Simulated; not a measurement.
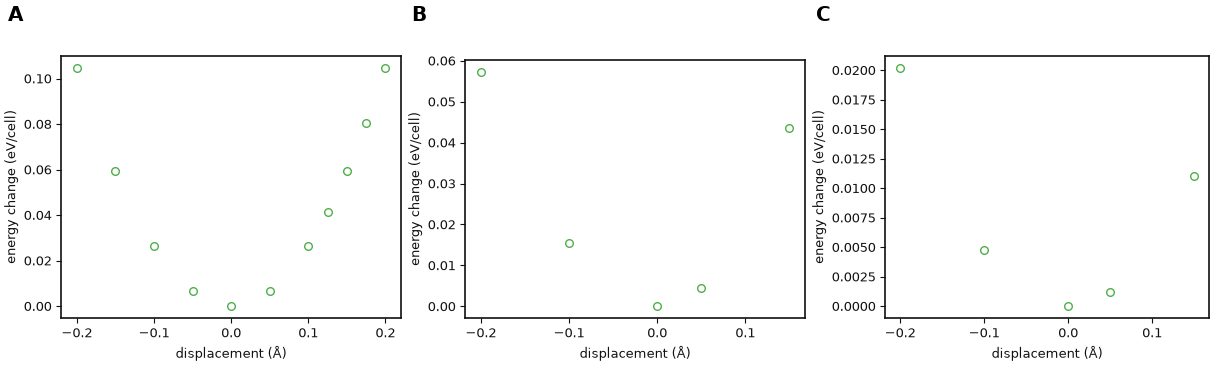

Each panel shows the energy change against displacement for one of these solids: CdS, F-43m (No. 216), 24.6 Å³/atom, moved element Cd, direction [0.0, 1.0, 0.0]; MgO, P-6m2 (No. 187), 10.0 Å³/atom, moved element Mg, direction [0.70711, -0.70711, 0.0]; NaI, Fm-3m (No. 225), 33.9 Å³/atom, moved element I, direction [0.0, 0.0, 1.0].

Calculation: all atoms of one element of a crystal moved along a line, all else fixed, by plane-wave density functional theory with PAW datasets, free energies less that of the undisturbed cell, pressure positive in compression; scalar-relativistic. Level: r2SCAN, no spin polarisation.

**Which panel belongs to which solid?**

A is CdS (energy change from 0.0000 eV/cell to 0.1047 eV/cell); B is MgO (energy change from 0.0000 eV/cell to 0.0573 eV/cell); C is NaI (energy change from 0.0000 eV/cell to 0.0202 eV/cell).

For CdS, limits of the calculation: reference crystal is not relaxed.

For MgO, limits of the calculation: odd k mesh can miss points on the zone edge; reference crystal is not relaxed.

For NaI, limits of the calculation: reference crystal is not relaxed.

Time and hardware: 17 of the runs behind this (r2SCAN single point; inputs of 2 atoms) took 4.4 to 18 s of wall time each (median 11 s), on one thread of Arm Neoverse V1 (where recorded). Some hosts were shared, so the times are rough. The program was a development build.
